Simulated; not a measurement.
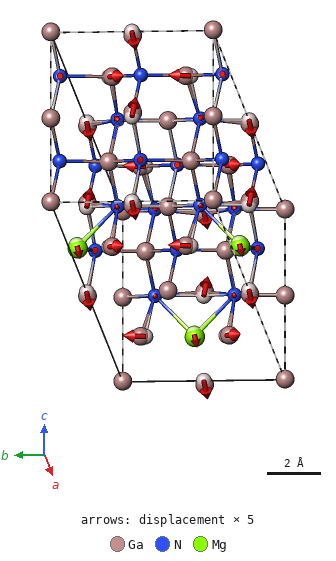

This is a relaxation of a defect cell of composition MgGa₈N₈ (cell charge +2). The starting structure is drawn faded, the final one solid; red arrows show the displacements, magnified 5 times.

Style: ball-and-stick. Shown: the larger cell on standard axes (2 times the calculation's cell) (origin shifted), from a free direction.

Case: Mg interstitial, charge +2, atoms relaxed. The atoms of the start lie slightly off their symmetric places, so part of the fall in energy undoes that.

Computed with DFT PBE, scalar-relativistic, plane waves, PAW. (plane-wave cutoff 420 eV; k-point mesh 3 × 3 × 3; occupations gaussian; smearing width 0.02 eV; no spin polarisation; atoms relaxed in a fixed cell; force threshold 0.02 eV/Å; at most 60 steps)

What happened in the run?

Answer. The energy falls by 3.829 eV per cell of the calculation in 4 accepted moves (5 points after the start). The largest force component goes from 7.2 to 0.0054 eV/Å. 1 step only repeated the SCF at the same geometry. The atom that moves furthest is a Ga atom (0.19 Å along [1 0 3]). Largest moves by element: Ga 0.19 Å, Mg 0.10 Å, N 0.05 Å. The cell doesn't change. Near-neighbour distances that change, for instance: Ga–Mg 1.887 → 2.149 Å, Ga–Mg 1.947 → 2.149 Å, Ga–N 1.970 → 1.790 Å, Ga–Mg 1.984 → 2.149 Å. Among the angles between lasting bonds that change: Ga–N–Ga 109.5° → 121.2°, N–Ga–N 109.5° → 103.0°, N–Ga–N 109.5° → 115.4°. The run took 53 s on 4 threads of Arm Neoverse V2 (shared host), peak memory 0.77 GiB.

Limits of the set-up: the periodic images lie only 6.4 Å apart, so the values are limited by the cell's size; the cell is charged, on a uniform background, and energies carry no finite-size correction.
